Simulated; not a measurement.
SrWO4

The calculation's input:

```
crystal:
  lattice:
    - [-2.7293789551, 2.7293789551, 5.976994319]
    - [2.7293789551, -2.7293789551, 5.976994319]
    - [2.7293789551, 2.7293789551, -5.976994319]
  atoms:
    - { symbol: Sr, position: [0.75, 0.25, 0.5] }
    - { symbol: Sr, position: [0.0, 0.0, 0.0] }
    - { symbol: W, position: [0.25, 0.75, 0.5] }
    - { symbol: W, position: [0.5, 0.5, 0.0] }
    - { symbol: O, position: [0.4399559637, 0.8191660351, 0.092119396] }
    - { symbol: O, position: [0.5691660351, 0.9770466391, 0.8792100714] }
    - { symbol: O, position: [0.0978365677, 0.6899559637, 0.1207899286] }
    - { symbol: O, position: [0.7270466391, 0.3478365677, 0.907880604] }
    - { symbol: O, position: [0.0229533609, 0.9021634323, 0.592119396] }
    - { symbol: O, position: [0.6521634323, 0.5600440363, 0.3792100714] }
    - { symbol: O, position: [0.1808339649, 0.2729533609, 0.6207899286] }
    - { symbol: O, position: [0.3100440363, 0.4308339649, 0.407880604] }
basis:
  ecutwfc: 420
kpoints:
  mp_grid: { grid: [6, 6, 6] }
hamiltonian:
  xc: pbesol
scf:
  occupations: { method: gaussian, width: 0.02 }
output:
  forces: true
  stress: true
  eigenvalues: true
  write_density: true
  write_potential: true
  elf: true
  volumetric_format: npy
relax:
  adjacent_minimum: "off"
  f_tol: 0.01
  max_steps: 30
  cell: { stress_tol: 0.1, fix: [volume] }
```

Command:

```sh
dft run input.yaml --threads 4 --pin off --max-ram 10240MiB --backend cpu --events-out ev --progress --plain --runs-dir out
```

Below, planes, directions and counts refer to the conventional cell (a = 5.45 Å, b = 5.45 Å, c = 11.98 Å, α = 90.00°, β = 90.00°, γ = 90.00°).

The fields are those of the run's last geometry, not of the input's.

Space group I4₁/a; a structure from a database of computed crystals, not necessarily the ambient phase; changed on purpose from its base cell (volume × 1.03, shape and atoms relaxed).

The calculation used DFT PBEsol, scalar-relativistic, plane waves, PAW.

Q: Predict the valence pseudo-density and electron localisation function between the atoms.

A: W–O (1.79 Å): ρ at the midpoint is about 1.6 e/Å³; the ELF peaks at about 0.75 in the valence shell of O, 0.5 Å from its nucleus, and drops to about 0.30 between the two atoms.
Sr–O (2.63 Å): ρ is about 0.19 e/Å³ halfway; the ELF is about 0.05 at the midpoint; a largely ionic contact.

Q: Metal or insulator at this level of theory?

A: It is gapped, with a Kohn–Sham gap of 4.4 eV at the computed k-points, an upper bound to the gap of this method.

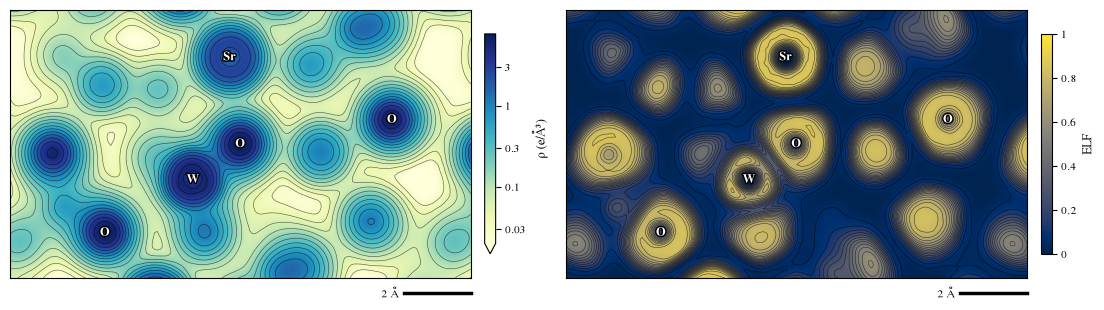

Computed valence pseudo-density and electron localisation function on the (111) plane of the conventional cell, in this order. Atoms just off the plane (Sr, 0.9 Å away, W, 0.9 Å away and O, 0.3 Å away) can leave unmarked features too.

In a PAW calculation such maps are meaningful between the atoms, not at the nuclei.

Run time: the PBEsol fixed-volume relaxation behind this (12 atoms in its input) needed 69 s (wall time) on 4 threads of Intel Xeon at 2.5 GHz (Skylake/Cascade Lake), with a peak memory of 0.81 GiB. The host was shared, and the program was a development build.
